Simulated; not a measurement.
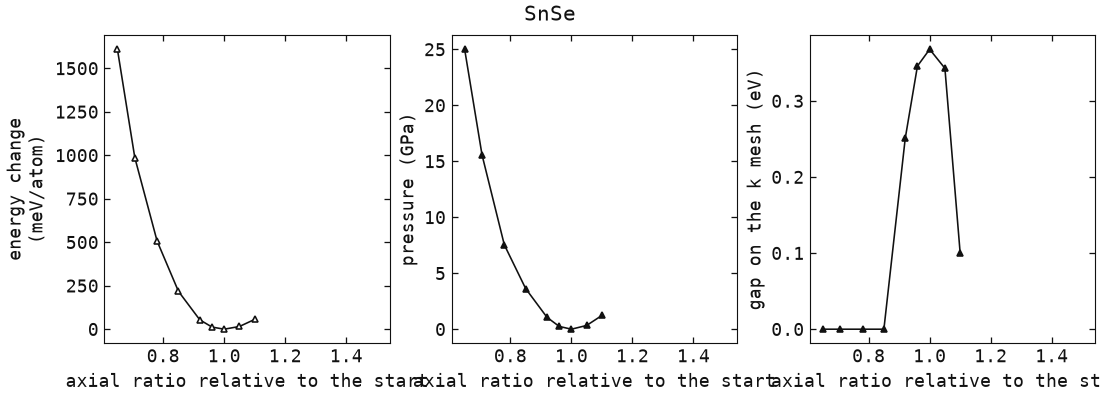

Plotted: energy change, pressure and gap on the k mesh against relative axial ratio for SnSe, space group Fm-3m (No. 225).

Structure:
```yaml
crystal:
  lattice:
    - [0.00000, 3.01000, 3.01000]
    - [3.01000, 0.00000, 3.01000]
    - [3.01000, 3.01000, 0.00000]
  atoms:
    - { symbol: Sn, position: [0.00000, 0.00000, 0.00000] }
    - { symbol: Se, position: [0.50000, 0.50000, 0.50000] }
```

Calculation: deformation of a crystal at fixed volume, lengths along the axis scaled against those across it, fractional coordinates fixed, by plane-wave density functional theory with PAW datasets, free energies less that of the undisturbed cell, pressure positive in compression; scalar-relativistic. Level: r2SCAN, no spin polarisation.

- wave cutoff: 500 eV
- k mesh: 12×12×12
- occupations: Gaussian
- smearing width: 0.05 eV
- k shift: (0, 0, 0) (mesh steps)
- start: as given
- path: tetragonal
- axis direction: (0, 0, 1) (Cartesian unit vector)

The points at relative axial ratio 1.200, 1.300, 1.414 and 1.500 are left out of the plot. What values does the calculation give there?

```tsv
axial ratio relative to the start	energy change (meV/atom)	pressure (GPa)	gap on the k mesh (eV)
1.200	181	4.0	0.000
1.300	338	7.6	0.000
1.414	542	11.7	0.000
1.500	699	14.1	0.000
```

Limits of the calculation: gap closes along the scan on a mesh chosen for the insulator; reference crystal is not relaxed.

Cost: 13 of the runs behind this (r2SCAN single point; inputs of 2 atoms) took 7.8 to 25 s of wall time each (median 16 s), on one thread of virtual AMD Turin (Zen 5). Launch command: `dft run input.yaml --threads 1 --pin off --max-ram 2560MiB --backend cpu --events-out ev --progress --plain --runs-dir out`. The hosts were shared, and the program was a development build.
